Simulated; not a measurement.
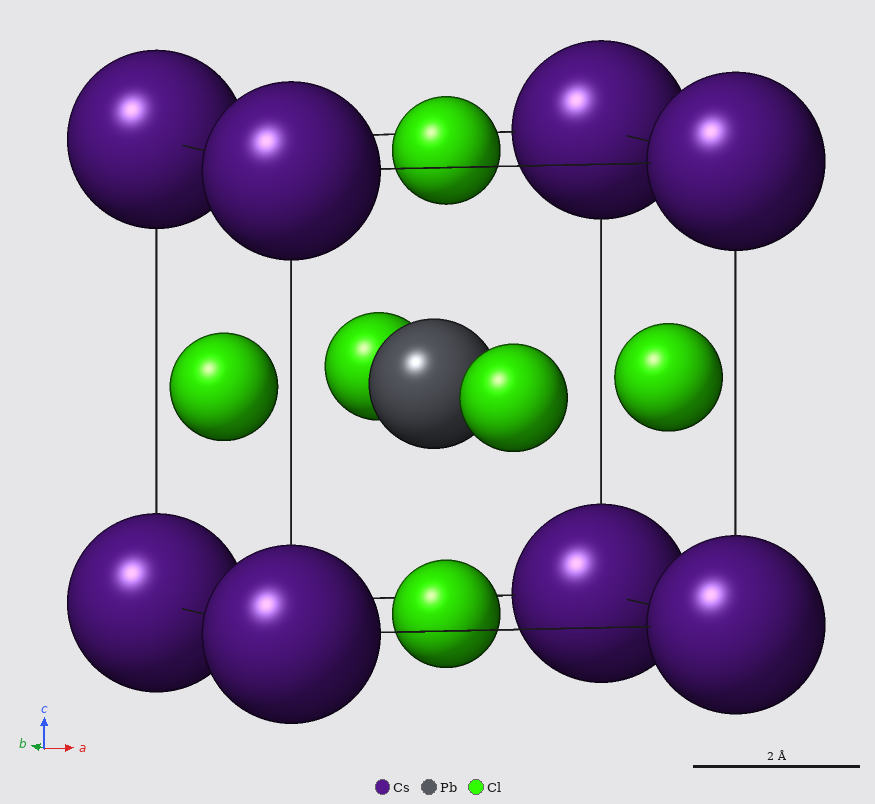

Shown here is a spheres-only view of the crystal, taken from a general direction. The parallelepiped is the simulation cell.

This input was run:
```yaml
crystal:
  lattice:
    - [5.605, 0.0, 0.0]
    - [0.0, 5.605, 0.0]
    - [0.0, 0.0, 5.605]
  atoms:
    - { symbol: Cs, position: [0.0, 0.0, 0.0] }
    - { symbol: Pb, position: [0.4598572703, 0.4598572703, 0.5] }
    - { symbol: Cl, position: [0.0, 0.5, 0.5] }
    - { symbol: Cl, position: [0.5, 0.0, 0.5] }
    - { symbol: Cl, position: [0.5, 0.5, 0.0] }
basis:
  ecutwfc: 420
kpoints:
  mp_grid: { grid: [6, 6, 6] }
hamiltonian:
  xc: pbe
scf:
  occupations: { method: gaussian, width: 0.05 }
output:
  forces: true
  stress: true
  eigenvalues: true
```

Computational set-up: DFT PBE, scalar-relativistic, plane waves, PAW, wavefunction cutoff 420 eV, the zone sampled with 6×6×6 points, Gaussian smearing of 0.05 eV, no spin polarisation.

Classify it as metallic or gapped, with the value.

A semiconductor at this level, with a gap of 1.99 eV on the k-mesh (the true edges may lie between mesh points, so the gap can be somewhat smaller).

Give the pressure and its sign.

The computed pressure is 2.6 GPa (compressed: it would expand).

Origin of the cell: a structure as deposited in the Crystallography Open Database. The cell was then strained or its atoms displaced on purpose. A calculation with the program used it as input.

At this level of theory the cell isn't at rest (force components up to 0.9 eV/Å), so its distances can differ from those at equilibrium, the more so the softer the solid.

Cost: the PBE single point behind this (5 atoms in its input) took 12 s of wall time on one thread (processor not recorded). The program was a development build.
